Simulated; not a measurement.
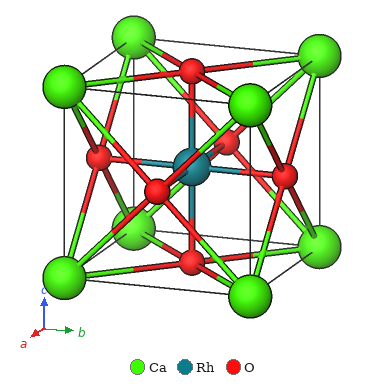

System: CaRhO₃, space group Pm-3m (No. 221). The picture shows the cell.

The given structure:
```yaml
crystal:
  lattice:
    - [3.95421, 0.00000, 0.00000]
    - [0.00000, 3.95421, 0.00000]
    - [0.00000, 0.00000, 3.95421]
  atoms:
    - { symbol: Ca, position: [0.00000, 0.00000, 0.00000] }
    - { symbol: Rh, position: [0.50000, 0.50000, 0.50000] }
    - { symbol: O, position: [0.50000, 0.50000, 0.00000] }
    - { symbol: O, position: [0.50000, 0.00000, 0.50000] }
    - { symbol: O, position: [0.00000, 0.50000, 0.50000] }
```

Method: several magnetic starts of one crystal ranked at fixed atoms, signs over the magnetic atoms (u up, d down), a propagation vector with a half doubling the cell with reversed moments; plane-wave DFT of a periodic cell. Level: r2SCAN.

- cell charge: 0 e
- exact exchange fraction: 0
- potentials: PAW default
- wave cutoff: 500 eV
- k mesh: 10x10x10
- occupation rule: Gaussian
- occupation width: 0.1 eV

The k mesh is that of the cell as given; doubled cells use half as many points along the doubled vectors; key: 1 = non-magnetic; 2 = ferromagnetic; 3 = antiferromagnetic doubled q=(0 0 1/2).

What does the calculation give for the energy above the lowest of each magnetic start?

Among these starts the lowest is no. 2; the next, no. 3, is 8.7 meV/atom higher. In rising order: no. 2 (0.0), no. 3 (8.7), no. 1 (27.6), in meV/atom. The largest site moment, in μB, is 0.000 for no. 1, 0.704 for no. 2 and 0.637 for no. 3. The final order is non-magnetic for no. 1, ferromagnetic for no. 2 and antiferromagnetic for no. 3.

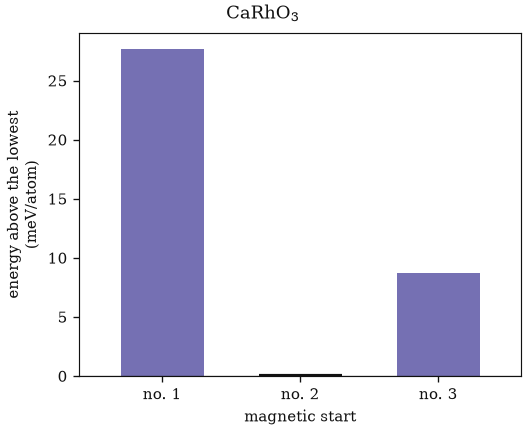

Note: not tested for a lower state; the state may not be the lowest.

Time and hardware: 3 timed runs behind this (r2SCAN single point; inputs of 5 to 10 atoms) took 17 s to 2.3 min of wall time each, on one thread of Arm Neoverse V1. Launch command: `dft run input.yaml --threads 1 --pin off --max-ram 2560MiB --backend cpu --events-out ev --progress --plain --runs-dir out`. The hosts were shared, and the program was a development build.
